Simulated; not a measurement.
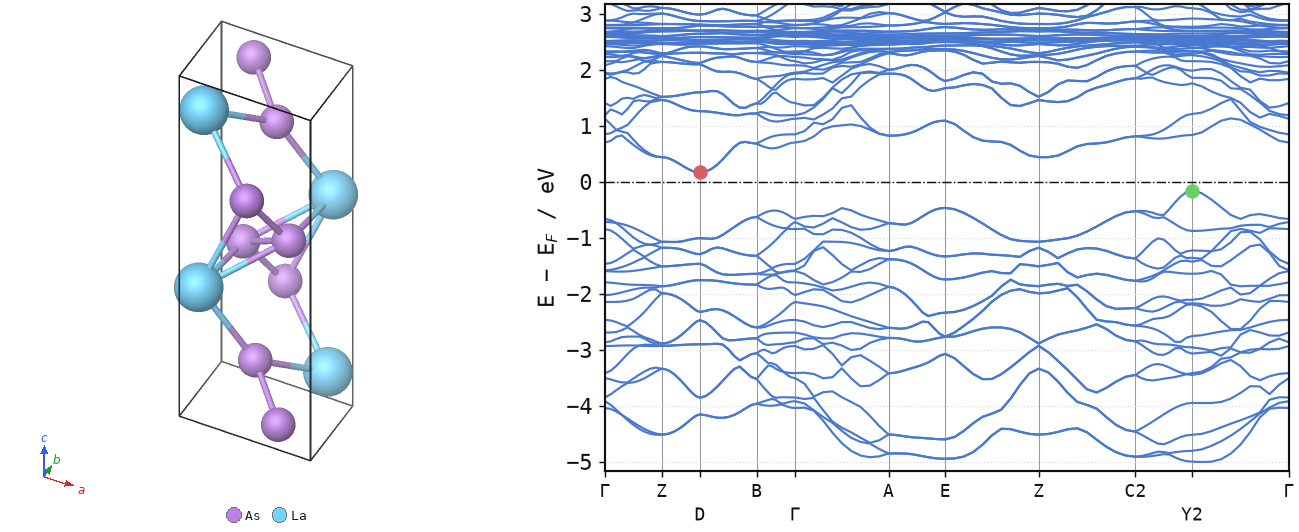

Band structure of LaAs₂, space group P2_1/c (No. 14), 12 atoms in the cell, LaAs2 type, beside the structure. Computed with an electronic-structure code: DFT r2SCAN, scalar-relativistic, plane waves, PAW, no spin polarisation, 6×4×4 k mesh. Energies are counted from the Fermi level. The path runs straight from each named point to the next.

A semiconductor. The gap along this path is 0.33 eV and indirect, from the valence-band top at Y2 to the conduction-band bottom at D; the smallest direct gap is 0.99 eV, at Y2. The top valence level at Y2 is a single band, not degenerate (spin aside). The top valence band spans 0.9 eV and the lowest conduction band 1.0 eV. The direct gaps are 0.99 eV at Y2, 1.17 eV at D and 1.56 eV at E.

Cost: a run of the r2SCAN single point behind this (12 atoms in its input) took 3.3 min on 4 threads of Intel Xeon Platinum 8259CL (Skylake/Cascade Lake), with a peak memory of 4 GiB. The host was shared with other jobs. The program was a development build.
